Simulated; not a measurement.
System: As on Si in SiO₂.

Starting cell:
```yaml
crystal:
  lattice:
    - [-2.51310, 2.51310, 3.68590]
    - [2.51310, -2.51310, 3.68590]
    - [2.51310, 2.51310, -3.68590]
  atoms:
    - { symbol: Si, position: [0.00000, 0.00000, 0.00000] }
    - { symbol: Si, position: [0.75000, 0.25000, 0.50000] }
    - { symbol: O, position: [0.37500, 0.21750, 0.34250] }
    - { symbol: O, position: [0.96750, 0.62500, 0.84250] }
    - { symbol: O, position: [0.78250, 0.12500, 0.15750] }
    - { symbol: O, position: [0.87500, 0.03250, 0.65750] }
```

Calculation: plane-wave DFT with PAW datasets, no spin-orbit coupling: charge states of a defect in a supercell, each relaxed, energies with the Fermi level at the host's valence band top, point-charge and alignment terms added, levels over that top; states with a carrier in a band of the host get no energy and no level, and a charge is named only where none of them lies lower; host gap over the whole zone. Level: PBE.

host atoms in supercell 24; wave cutoff 420 eV; k mesh 2×2×2; k shift (0.5, 0.5, 0.5) (mesh steps); xc grid 2; gaussian smearing 0.02 eV; start displacement 0 Å; electrons started on no chosen atoms; host gap 5.738 eV.

Predict the formation energy of each charge state against the Fermi level.

The stable charge changes at 3.12 eV (+1/0) above the valence band top. Of the charges run, the lowest is +1 at the valence band top, +1 at mid-gap and 0 at the conduction band bottom, 5.74 eV higher. With the Fermi level at mid-gap the formation energy is 6.6 eV against the elements' standard states.

```csv
charge,formation energy with the Fermi level at the valence band top (eV)
+1,3.77
0,6.89
```

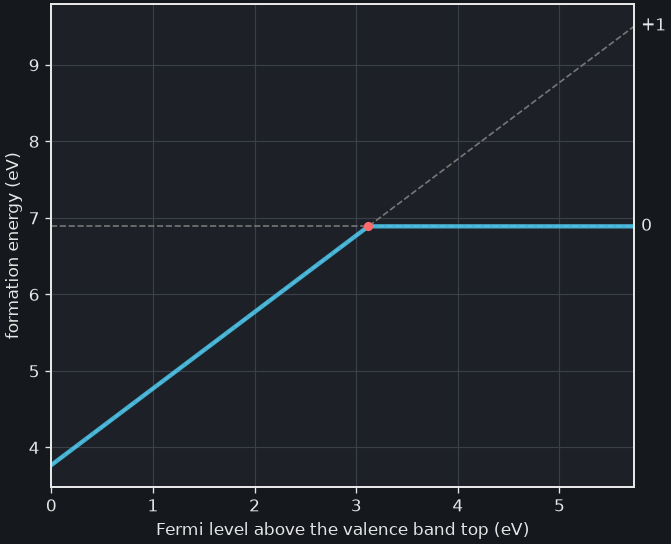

The thick line follows the lowest charge state; the axis spans the host's computed gap.

Note: no random start, atoms held to the supercell's symmetry; potential alignment in doubt; small supercell.

Wall-clock times with 24 atoms in the input: PBE single point, 0.98 s; PBE relaxation (2 runs), 7.1 to 13 s each. They ran on 8 threads of Arm Neoverse V2. Launch command: `dft run input.yaml --threads 8 --pin off --max-ram 16384MiB --backend cpu --events-out ev --progress --plain --runs-dir out`. Each time covers all that its run computed. The machines were shared with other jobs. The program was a development build.
